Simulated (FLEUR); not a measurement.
**Energy of Au along an even scaling of the cell**

System: Au (Fm-3m, 1 atom in the cell).
Method: Kohn-Sham DFT of a periodic cell, BH, all-electron, no spin polarisation (FLEUR MaX-R8.1 (later development tree)).

The 5 runs differ only in the geometry, by an even scaling of the cell at fixed fractional positions. The structure derives from an entry of the Crystallography Open Database.

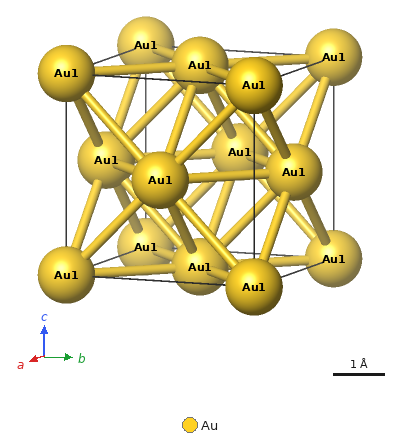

Figure 1. The structure of run 3 (ball-and-stick view of the cell 4 times as large as that of the calculation, set on its symmetry axes, seen slightly off an axis; atoms are numbered from 1 in the order of the input).

## Input of run 3
```
<?xml version="1.0" encoding="UTF-8" standalone="no"?>
<fleurInput fleurInputVersion="0.39">
   <comment>
      Au                                                                                                  
   </comment>
   <calculationSetup>
      <cutoffs Kmax="3.8" Gmax="11.8" GmaxXC="11.8" numbands="0"/>
      <scfLoop itmax="60" minDistance="0.00001" maxIterBroyd="15" imix="Anderson" alpha="0.05" precondParam="0.0" spinf="2.0" sdNocoIR="T"/>
      <coreElectrons ctail="T" frcor="F" kcrel="0" coretail_lmax="0"/>
      <xcFunctional name="bh" relativisticCorrections="F"/>
      <magnetism jspins="1"/>
      <soc l_soc="F" theta="0.0" phi="0.0" spav="F"/>
      <expertModes spex="0" secvar="F"/>
      <geometryOptimization l_f="F" forcealpha="1.0" forcemix="BFGS" epsdisp="0.00001" epsforce="0.00001"/>
      <ldaU l_linMix="F" mixParam="0.05" spinf="1.0"/>
   </calculationSetup>
   <cell>
      <bzIntegration valenceElectrons="19.0" mode="hist" fermiSmearingEnergy="0.00183747">
         <kPointListSelection listName="default-1"/>
         <!-- k-points included here -->
         <xi:include xmlns:xi="http://www.w3.org/2001/XInclude" href="kpts.xml"> </xi:include>
      </bzIntegration>
      <!-- symmetry operations included here -->
      <xi:include xmlns:xi="http://www.w3.org/2001/XInclude" href="sym.xml"> </xi:include>
      <bulkLattice scale="1.0000000000">
         <bravaisMatrix>
            <row-1>    0.0000000000000000     3.8455926635609998     3.8455926635609998</row-1>
            <row-2>    3.8455926635609998     0.0000000000000000     3.8455926635609998</row-2>
            <row-3>    3.8455926635609998     3.8455926635609998     0.0000000000000000</row-3>
         </bravaisMatrix>
      </bulkLattice>
   </cell>
   <atomSpecies>
      <species name="Gold (Au)" element="Au" atomicNumber="79">
         <mtSphere radius="2.47" gridPoints="833" logIncrement="0.016"/>
         <atomicCutoffs lmax="10" lnonsphr="8"/>
         <electronConfig flipSpins="F">
            <coreConfig>(1s1/2) (2s1/2) (2p1/2) (2p3/2) (3s1/2) (3p1/2) (3p3/2) (4s1/2) (3d3/2) (3d5/2) (4p1/2) (4p3/2) (4d3/2) (4d5/2) (4f5/2) (4f7/2)</coreConfig>
            <valenceConfig>(5s1/2) (5p1/2) (5p3/2) (6s1/2) (5d3/2) (5d5/2)</valenceConfig>
            <stateOccupation state="(6s1/2)" spinUp="0.500000" spinDown="0.500000"/>
         </electronConfig>
         <energyParameters s="6" p="6" d="5" f="5"/>
         <lo type="SCLO" l="0" n="5" eDeriv="0"/>
         <lo type="SCLO" l="1" n="5" eDeriv="0"/>
         <lo type="SCLO" l="1" n="5" eDeriv="1"/>
         <lo type="SCLO" l="2" n="5" eDeriv="2"/>
         <lo type="SCLO" l="3" n="5" eDeriv="2"/>
      </species>
   </atomSpecies>
   <atomGroups>
      <atomGroup species="Gold (Au)">
         <relPos label="                   1">.0000000000 .0000000000 .0000000000</relPos>
         <force calculate="T" relaxXYZ="TTT"/>
      </atomGroup>
   </atomGroups>
   <output dos="F" band="F" slice="F">
      <checks vchk="F" cdinf="F"/>
      <bandDOS minEnergy="-.5*Htr" maxEnergy="0.5*Htr" sigma="0.015" storeEVData="T"/>
      <vacuumDOS vacdos="F" integ="F" star="F" nstars="0" locx1="0.0" locy1="0.0" locx2="0.0" locy2="0.0" nstm="0" tworkf="0.0"/>
      <unfoldingBand unfoldBand="F" supercellX="1" supercellY="1" supercellZ="1"/>
      <plotting iplot="0" polar="F">
         <plot TwoD="T" vec1="  1.0  0.0  0.0" vec2="  0.0  1.0  0.0" vec3="  0.0  0.0  1.0" zero="  0.0  0.0  0.0" file="plot"/>
      </plotting>
      <chargeDensitySlicing numkpt="0" minEigenval="0.0" maxEigenval="0.0" nnne="0" pallst="F"/>
      <specialOutput eonly="F"/>
      <moessbauerParams electricFieldGradient="T" isomerShift="T" coreHyperfine="T" valenceHyperfine="T"/>
      <magneticCircularDichroism mcd="F" energyLo="-10.0" energyUp="0.0"/>
   </output>
  <!-- We include the file relax.xml here to enable relaxations (see documentation) -->
  <xi:include xmlns:xi="http://www.w3.org/2001/XInclude" href="relax.xml"> <xi:fallback/> </xi:include>
</fleurInput>
```

Command:
```bash
inpgen -f crystal.txt -profile fastHighL; fleur_MPI
```

Lattice vectors (Å) and fractional positions of run 3:
```
   0.000000    2.035000    2.035000
   2.035000    0.000000    2.035000
   2.035000    2.035000    0.000000
Au  0.000000  0.000000  0.000000
```

Run 2 has the same physical settings and fractional positions; its lattice vectors (Å) are:
```
   0.000000    2.007497    2.007497
   2.007497    0.000000    2.007497
   2.007497    2.007497    0.000000
```

## Results, with one run withheld

```csv
run,volume per atom (Å³),"free energy per atom, from the lowest run given (meV)"
1,15.843,12.79
2,16.181,?
3,16.855,0.00
4,17.529,30.74
5,17.866,54.78
```

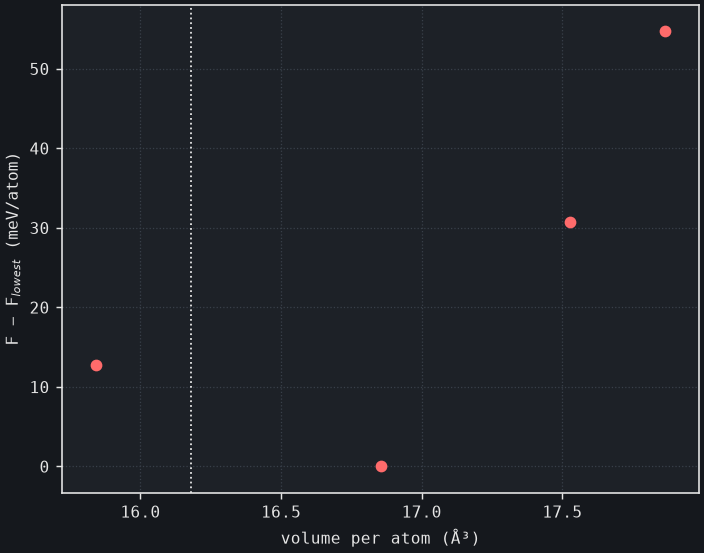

Figure 2. Free energy per atom of the runs given; the dotted line marks run 2.

Fit the runs given and predict run 2.

A quadratic polynomial in V^(−2/3) (the Birch–Murnaghan form), fitted to the 4 runs given, misses them by at most 0.32 meV per atom. With x = V^(−2/3) − 0.15129 Å⁻², it reads F = 4.1502 − 5584.8 x + 9.358e+05 x² (meV per atom). At run 2 it gives −0.29 meV per atom, and the run itself gives −0.91. The fit has its minimum at 16.503 Å³ per atom, where V d²F/dV² gives 192 GPa: the bulk modulus at this level, since symmetry fixes the shape and the positions.

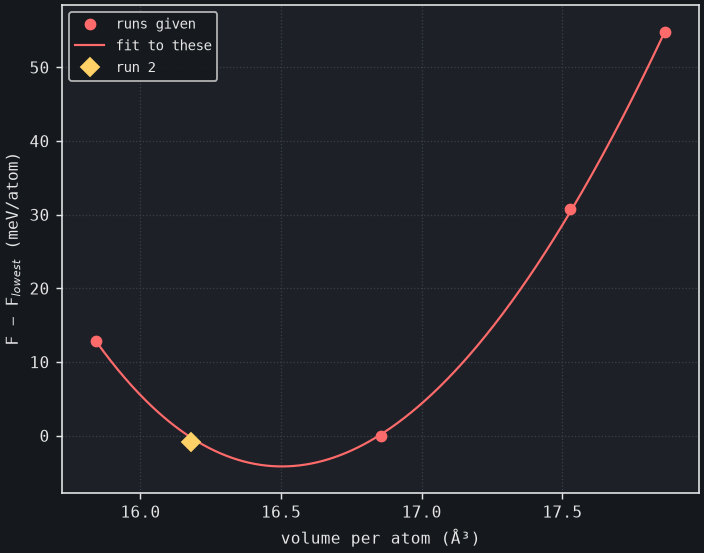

Figure 3. The fit and the withheld run.

## Output (run 2)
```
Welcome to FLEUR        (www.flapw.de)
      MaX-Release 8.1          (www.max-centre.eu)

 ========== k-point set info ==========
 Selected k-point list: default-1
 k-point list type: mesh
 11 x 11 x 11
 Number of k points: 56

 ------------Calculation Setup---------------------------
 Number of MPI-tasks      :            1
 Number of PE/node        :            1
 Number of OMP-threads    :            1
 Most efficient MPI parallelization for:
           1           2           4           7           8          14          28          56
 Additional eigenvalue parallelization possible
 Number of basis functions:          148
 Approximate size of matrices (H+S) per k-point:         0.000 GB
 --------------------------------------------------------

 Iteration:     1   Distance:      17.48315022 me/bohr^3

 Iteration:     2   Distance:      15.73476520 me/bohr^3

 Iteration:     3   Distance:       6.88563337 me/bohr^3

 Iteration:     4   Distance:       2.36806230 me/bohr^3

 Iteration:     5   Distance:       2.23747247 me/bohr^3

 Iteration:     6   Distance:       0.18511631 me/bohr^3

 Iteration:     7   Distance:       0.17771564 me/bohr^3

 Iteration:     8   Distance:       0.01502658 me/bohr^3

 Iteration:     9   Distance:       0.01636387 me/bohr^3

 Iteration:    10   Distance:       0.00376609 me/bohr^3

 Iteration:    11   Distance:       0.00002816 me/bohr^3

 Iteration:    12   Distance:       0.00002673 me/bohr^3

 Iteration:    13   Distance:       0.00000206 me/bohr^3

 ********************************************************************
 Run finished successfully
 Stop message:
   all done
 ********************************************************************
```

Notes: Spin–orbit coupling is left out, which matters for Au.

Cost: 5 timed runs behind this (BH equation of state) needed 6.5 to 7.3 s of wall time each (median 6.9 s), on one thread of Arm Neoverse V1. The hosts were shared with other jobs, which can slow a run.
